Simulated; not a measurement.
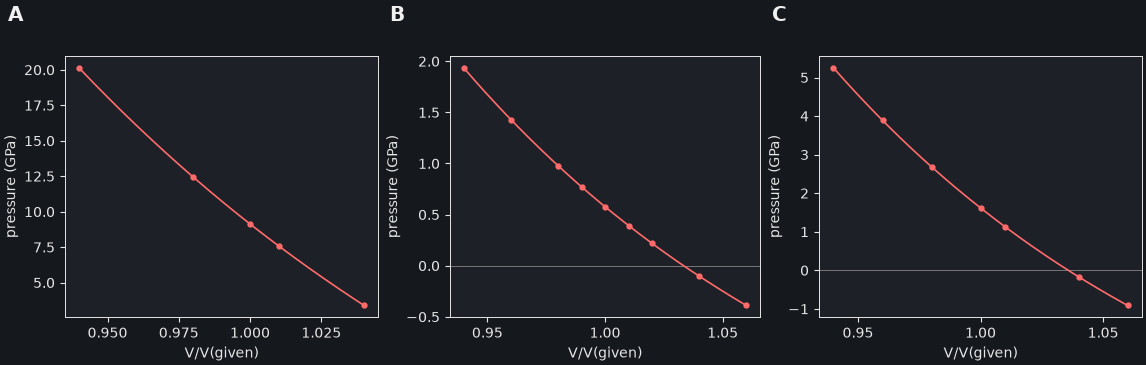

Each panel shows the pressure against V/V(given) for one of these solids: AgCl, Fm-3m (No. 225), 21.3 Å³/atom; KCl, Fm-3m (No. 225), 31.4 Å³/atom; TaS₂, P-3m1 (No. 164), 19.0 Å³/atom.

How it was computed, with an electronic-structure code: periodic Kohn-Sham DFT of a crystal at fixed atoms, scaled to the stated factor times the given cell; pressure positive in compression, energy less spherical unpolarised free atoms. Level: PBE.

### Which panel belongs to which solid?

A is TaS₂ (pressure from 3.4 GPa to 20.1 GPa); B is KCl (pressure from −0.389 GPa to 1.934 GPa); C is AgCl (pressure from −0.912 GPa to 5.250 GPa).

For TaS₂, limits of the calculation: field gradient without spin-orbit coupling on heavy atoms; no gap: field gradients move with the k mesh; no spin-orbit coupling on heavy atoms; the volumes run don't bracket the minimum of the energy, so any equilibrium value is extrapolated; the atomic fractions, and in a volume scan the shape, are frozen while scaling, which makes layered, chain and framework solids too stiff.

Cost: 21 timed runs behind this (inputs of 2 to 3 atoms) needed 2 to 40 s of wall time each (median 3.4 s), on one thread of various Arm Neoverse and Intel Xeon processors. The hosts were shared, so the times are rough. The program was a development build.
